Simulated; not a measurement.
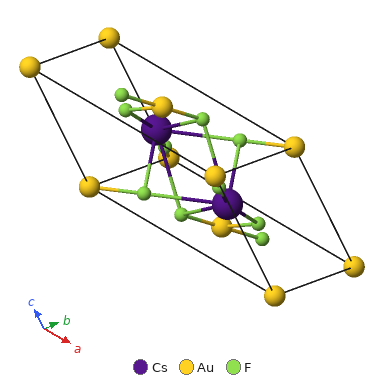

System: CsAuF₄, space group Immm (No. 71). The picture shows the cell.

Starting cell:
```yaml
crystal:
  lattice:
    - [-2.69259, 3.31893, 6.33637]
    - [2.69259, -3.31893, 6.33637]
    - [2.69259, 3.31893, -6.33637]
  atoms:
    - { symbol: Cs, position: [0.21614, 0.71614, 0.50000] }
    - { symbol: Cs, position: [0.78386, 0.28386, 0.50000] }
    - { symbol: Au, position: [0.50000, 0.50000, 0.00000] }
    - { symbol: Au, position: [0.00000, 0.00000, 0.00000] }
    - { symbol: F, position: [0.20941, 0.50000, 0.70941] }
    - { symbol: F, position: [0.34721, 0.34721, 0.00000] }
    - { symbol: F, position: [0.68818, 0.88986, 0.79833] }
    - { symbol: F, position: [0.90847, 0.11014, 0.79833] }
    - { symbol: F, position: [0.79059, 0.50000, 0.29059] }
    - { symbol: F, position: [0.09153, 0.88986, 0.20167] }
    - { symbol: F, position: [0.65279, 0.65279, 0.00000] }
    - { symbol: F, position: [0.31182, 0.11014, 0.20167] }
```

Calculation: Born effective charges by linear response at the zone centre, in units of the proton charge, Cartesian axes of the given cell; DFT, r2SCAN, plane waves, PAW. Level: r2SCAN, no spin polarisation.

- periodic directions: 3
- potentials: PAW
- wave cutoff: 500 eV
- k mesh: 6×6×6

What does the calculation give for the mean Born effective charge of each atom? The cases: Cs 1; Cs 2; Au 1; Au 2; F 1; F 2; F 3; F 4; F 5; F 6; F 7; F 8.

The largest in size is that of Au 2, 2.24 e, and the charges add up to 0.00 e. Au 1 is the most anisotropic: its diagonal components run from 0.69 to 3.16 e.

```json
{"atom": "Cs 1", "mean Born effective charge (e)": "1.42", "Born charge xx (e)": "1.310", "Born charge zz (e)": "1.645"}
{"atom": "Cs 2", "mean Born effective charge (e)": "1.42", "Born charge xx (e)": "1.310", "Born charge zz (e)": "1.645"}
{"atom": "Au 1", "mean Born effective charge (e)": "2.14", "Born charge xx (e)": "0.691", "Born charge zz (e)": "2.568"}
{"atom": "Au 2", "mean Born effective charge (e)": "2.24", "Born charge xx (e)": "1.162", "Born charge zz (e)": "2.824"}
{"atom": "F 1", "mean Born effective charge (e)": "-0.94", "Born charge xx (e)": "-0.543", "Born charge zz (e)": "-0.516"}
{"atom": "F 2", "mean Born effective charge (e)": "-0.87", "Born charge xx (e)": "-0.527", "Born charge zz (e)": "-1.564"}
{"atom": "F 3", "mean Born effective charge (e)": "-0.90", "Born charge xx (e)": "-0.583", "Born charge zz (e)": "-1.131"}
{"atom": "F 4", "mean Born effective charge (e)": "-0.90", "Born charge xx (e)": "-0.583", "Born charge zz (e)": "-1.131"}
{"atom": "F 5", "mean Born effective charge (e)": "-0.94", "Born charge xx (e)": "-0.543", "Born charge zz (e)": "-0.516"}
{"atom": "F 6", "mean Born effective charge (e)": "-0.90", "Born charge xx (e)": "-0.583", "Born charge zz (e)": "-1.131"}
{"atom": "F 7", "mean Born effective charge (e)": "-0.87", "Born charge xx (e)": "-0.527", "Born charge zz (e)": "-1.564"}
{"atom": "F 8", "mean Born effective charge (e)": "-0.90", "Born charge xx (e)": "-0.583", "Born charge zz (e)": "-1.131"}
```

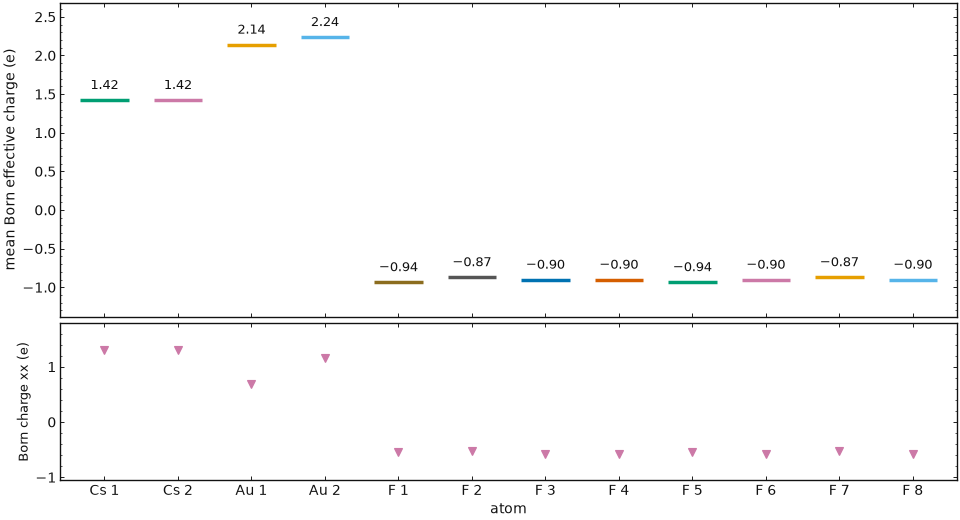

Keep in mind: empty bands loosely converged; reference bands not vouched for.

The run behind this (12 atoms in its input) took 5.4 min of wall time on one NVIDIA H100 GPU, with 2 threads of AMD EPYC 7R13 (Zen 3). The host was shared, so the time is rough. The program was a development build.
